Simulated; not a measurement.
System: YNi₂B₂C, space group I4/mmm (No. 139).

Starting cell:
```
CELL_PARAMETERS angstrom
-1.75887 1.75887 5.20723
1.75887 -1.75887 5.20723
1.75887 1.75887 -5.20723
ATOMIC_POSITIONS crystal
Y 0.50000 0.50000 0.00000
Ni 0.75000 0.25000 0.50000
Ni 0.25000 0.75000 0.50000
B 0.14331 0.14331 0.00000
B 0.85669 0.85669 0.00000
C 0.00000 0.00000 0.00000
```

Input of one of the runs behind the figure:
```
crystal:
  lattice:
    - [-1.774395, 1.774395, 5.186256]
    - [1.774395, -1.774395, 5.186256]
    - [1.774395, 1.774395, -5.186256]
  atoms:
    - { symbol: "Y", position: [0.5, 0.5, 0.0] }
    - { symbol: Ni, position: [0.75, 0.25, 0.5] }
    - { symbol: Ni, position: [0.25, 0.75, 0.5] }
    - { symbol: B, position: [0.143902, 0.143902, 0.0] }
    - { symbol: B, position: [0.856098, 0.856098, 0.0] }
    - { symbol: C, position: [0.0, 0.0, 0.0] }
basis:
  ecutwfc: 500
kpoints:
  mp_grid: { grid: [14, 14, 14] }
hamiltonian:
  xc: r2scan
scf:
  occupations: { method: gaussian, width: 0.1 }
output:
  forces: true
  stress: true
  eigenvalues: true
  write_density: true
  write_potential: true
  elf: true
  volumetric_format: npy
relax:
  adjacent_minimum: "off"
  f_tol: 0.005
  max_steps: 80
  cell: { stress_tol: 0.05 }
```

Launched with:
```bash
dft run input.yaml --threads 2 --pin off --max-ram 5120MiB --backend cpu --events-out ev --progress --plain --runs-dir out
```

Method: third-order Birch-Murnaghan fit to density functional energies at scaled volumes of the given relaxed cell, shape and atoms relaxed at each volume; energies count from the fitted minimum; plane waves with PAW datasets, Γ-centred k mesh. Level: r2SCAN, no spin polarisation.

wave cutoff 500 eV; k mesh 14×14×14; occupations Gaussian; smearing width 0.1 eV.

What does the calculation give for the energy above the minimum and pressure against volume? The volume takes the values 10.095, 10.417, 10.739, 11.062, 11.384 Å³/atom.

A third-order Birch–Murnaghan fit gives V0 = 10.74 Å³/atom, B0 = 194 GPa and B′ = 4.3. The energy above the minimum is 25.9 meV/atom at volume 10.095 Å³/atom and 21.2 meV/atom at 11.384 Å³/atom; the lowest computed point is at volume 10.739 Å³/atom (0.0 meV/atom). The pressure falls from 13.66 GPa at volume 10.095 Å³/atom to −9.97 GPa at 11.384 Å³/atom, and changes sign near 10.74 Å³/atom. The solid is metallic at every point.

```tsv
volume (Å³/atom)	energy above the minimum (meV/atom)	pressure (GPa)
10.095	25.9	13.66
10.417	6.1	6.30
10.739	0.0	-0.01
11.062	5.6	-5.39
11.384	21.2	-9.97
```

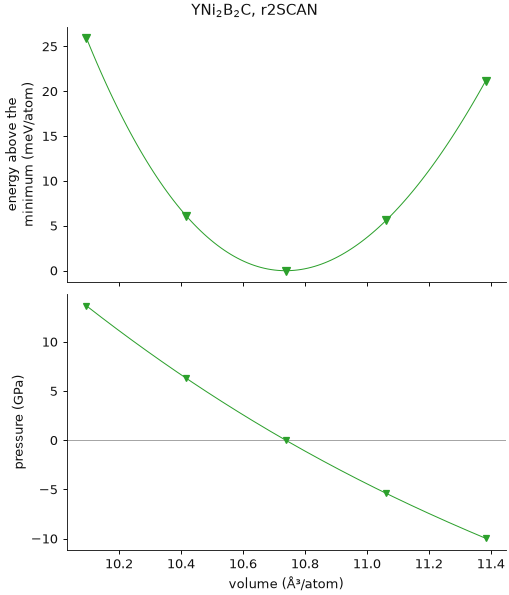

Caveats: no spin polarisation, a magnetic state may lie lower.

Wall time of the runs with 6 atoms in the input, where recorded: r2SCAN fixed-volume relaxation (4 runs), 2.7 to 3.7 min each; r2SCAN cell relaxation, 4.9 min. They ran on 2 threads of Arm Neoverse V1. Each time covers all that its run computed. The hosts were shared with other jobs. The program was a development build.
